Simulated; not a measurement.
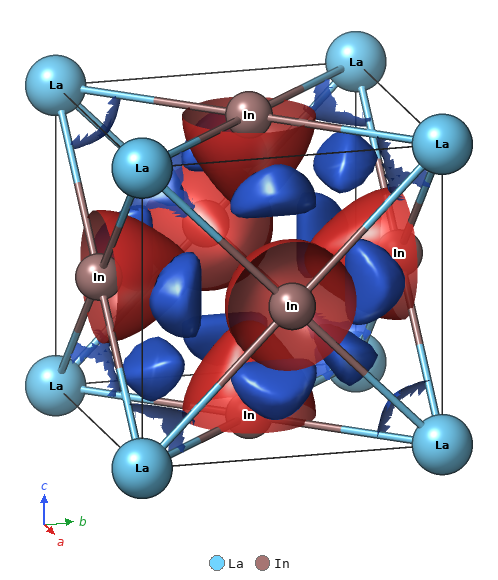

Figure 1: LaIn₃. Deformation density (self-consistent density less superposed neutral spherical atoms): blue surfaces at +0.015 and red ones at −0.015 e/Å³, in the conventional cell seen slightly off an axis (the regions close to the nuclei are left out). Cores are masked to 1.0 Å (La) and 0.9 Å (In).

Space group Pm-3m. The cell comes from a database of computed structures, not from a measurement.

Level of theory: DFT PBE, scalar-relativistic, plane waves, PAW.

In a PAW calculation such maps are meaningful between the atoms, not at the nuclei.

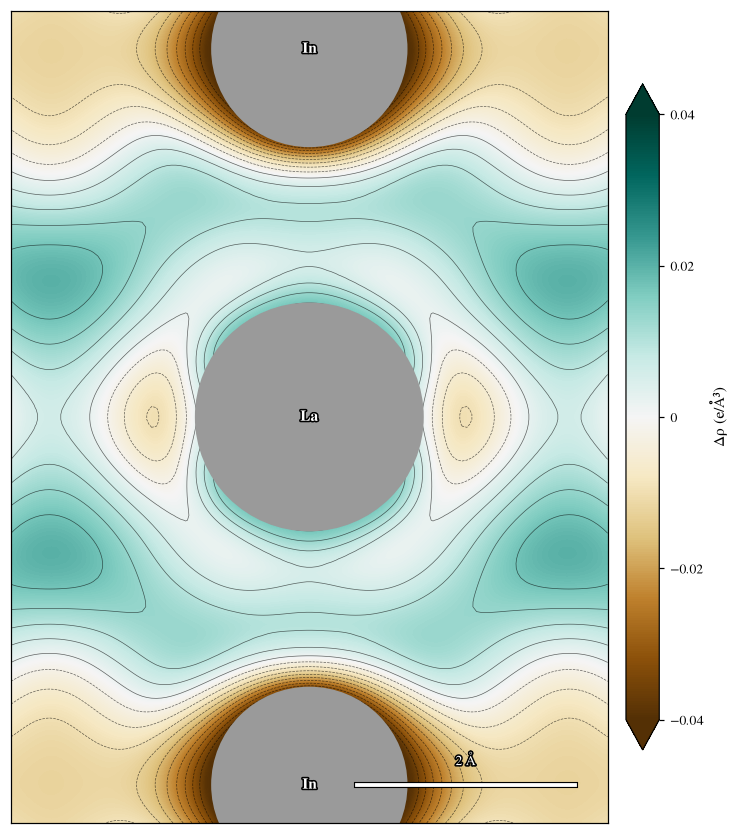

Second picture: a map on the (101) plane of the conventional cell, with grey discs over the atomic cores.

Read the map: where is density gained and where lost?

In–In (3.38 Å): Δρ is +0.015 e/Å³ at the midpoint (this contact isn't in the plane drawn).
In–La (3.38 Å): Δρ is +0.008 e/Å³ at the midpoint.
Over the whole cell, outside the masked cores, the largest gain, 0.02 e/Å³, lies 1.7 Å from an indium nucleus, and the largest loss lies at the edge of the masked core of In.
The rearranged charge, half the integral of |Δρ|, is about 0.17 e an atom.

Does the calculation give a gap?

It is metallic at this level of theory.

Timing: the run behind this (4 atoms in its input) took 31 s of wall time on one thread of Arm Neoverse N1, with a peak memory of 0.41 GiB. The command was `dft run input.yaml --threads 1 --pin off --max-ram 2560MiB --backend cpu --events-out ev --progress --plain --runs-dir out`. The host was shared, and the program was a development build.
